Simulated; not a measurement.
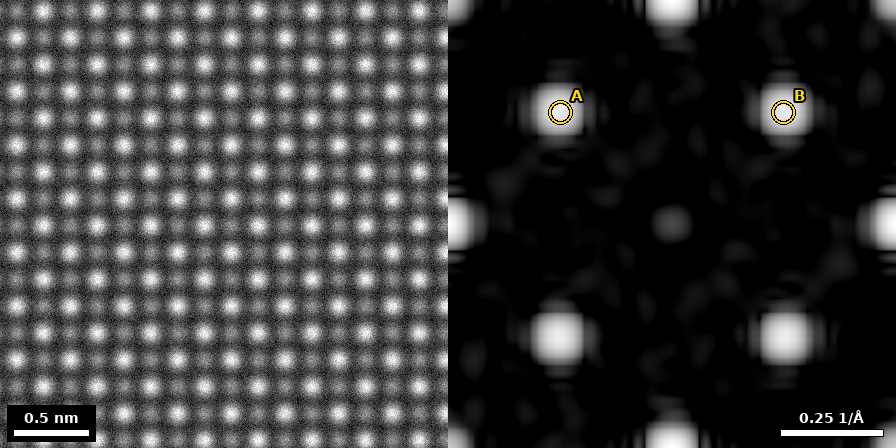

iDPC-like image of Cr$_{2}$As (P4/nmm, No. 129) along [001]. Simulated as the projected potential of neutral atoms (B = 0.3 Å²) blurred by a 0.75 Å probe, the thin-sample limit of integrated differential phase contrast. The display is stretched by a gamma of 0.65; percentages refer to the linear signal. Shot noise was added. Model: the end point of a relaxation with DFT, PAW plane waves, pbe.

The right panel is the modulus of the image's Fourier transform on a logarithmic scale.

a = 3.595 Å, b = 3.595 Å, c = 6.361 Å, α = 90.00°, β = 90.00°, γ = 90.00°

Index the marked spots and give their plane spacings (the zone axis points at the viewer; indices equivalent by symmetry, or all signs reversed, are as good).

A: (-1 -1 0), d = 2.54 Å; B: (-1 1 0), d = 2.54 Å. A and B enclose 90°, and every spot obeys the zone law hu + kv + lw = 0 for [001].

The run behind this (6 atoms in its input) needed 3.5 min of wall time on 2 threads of Arm Neoverse V2, with a peak memory of 0.72 GiB. The host was shared with other jobs. The program was a development build.
